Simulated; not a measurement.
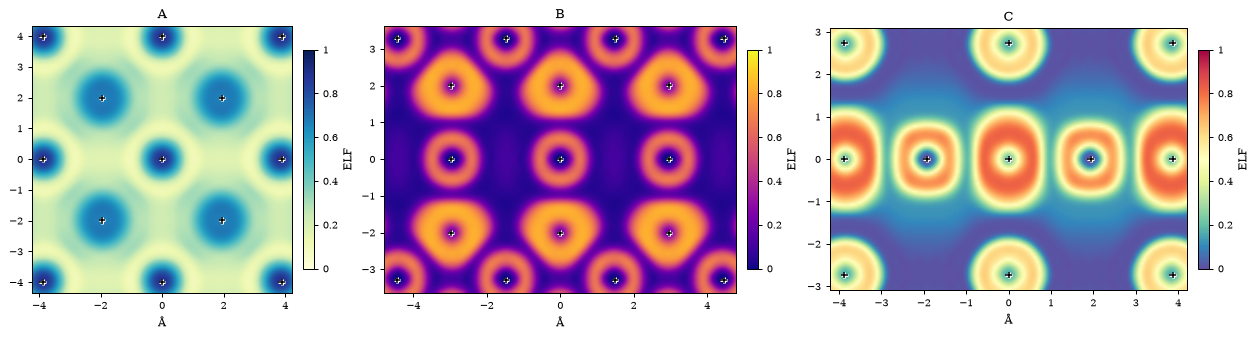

The ELF of 3 systems, each on a plane through atoms (crosses mark nuclei in the plane).

All numbers below come from DFT PBE, scalar-relativistic, plane waves, PAW.

System 1: TiO$_{2}$, the (110) plane of the conventional cell. Space group P4₂/mnm; computed without spin polarisation.

```yaml
crystal:
  lattice:
    - [4.64328, 0.00000, 0.00000]
    - [0.00000, 4.64328, 0.00000]
    - [0.00000, 0.00000, 2.96388]
  atoms:
    - { symbol: Ti, position: [0.00000, 0.00000, 0.00000] }
    - { symbol: Ti, position: [0.50000, 0.50000, 0.50000] }
    - { symbol: O, position: [0.30513, 0.30513, 0.00000] }
    - { symbol: O, position: [0.19487, 0.80513, 0.50000] }
    - { symbol: O, position: [0.69487, 0.69487, 0.00000] }
    - { symbol: O, position: [0.80513, 0.19487, 0.50000] }
```

System 2: FePt, the (110) plane of the conventional cell. Space group P4/mmm; changed on purpose from its base cell (volume × 1.10, shape and atoms relaxed); computed pressure about −15 GPa in this cell; spin-polarised.

```
CELL_PARAMETERS angstrom
2.81846 0.00000 0.00000
0.00000 2.81846 0.00000
0.00000 0.00000 3.88374
ATOMIC_POSITIONS crystal
Fe 0.00000 0.00000 0.00000
Pt 0.50000 0.50000 0.50000
```

System 3: NaWO$_{3}$, the (11̄0) plane of the conventional cell. Space group Pm-3m; changed on purpose from its base cell (volume × 0.97); computed pressure about 7 GPa in this cell; computed without spin polarisation.

> Which map belongs to which system?

Panel A is system 2, FePt: the plane holds Fe and Pt. Fe–Pt (2.78 Å): the ELF is about 0.30 at the midpoint. Panel B is system 1, TiO$_{2}$: the plane holds Ti and O. Ti–O (1.96 Å): the ELF peaks at about 0.80 in the valence shell of O, 0.6 Å from its nucleus, and is about 0.20 at the midpoint (no shared electron pair shows on this line). Panel C is system 3, NaWO$_{3}$: the plane holds Na, W and O. W–O (1.93 Å): the ELF peaks at about 0.80 in the valence shell of O, 0.6 Å from its nucleus, and drops to about 0.20 between the two atoms.

Wall time of the runs: PBE single point (2 runs, 5 to 6 atoms), 5.6 to 56 s each; PBE fixed-volume relaxation (2 atoms), 60 s. They ran on one thread of various Intel Xeon processors. Launch command: `dft run input.yaml --threads 1 --pin off --max-ram 2560MiB --backend cpu --events-out ev --progress --plain --runs-dir out`. This isn't a like-for-like benchmark. The hosts were shared, so the times are rough. The program was a development build.
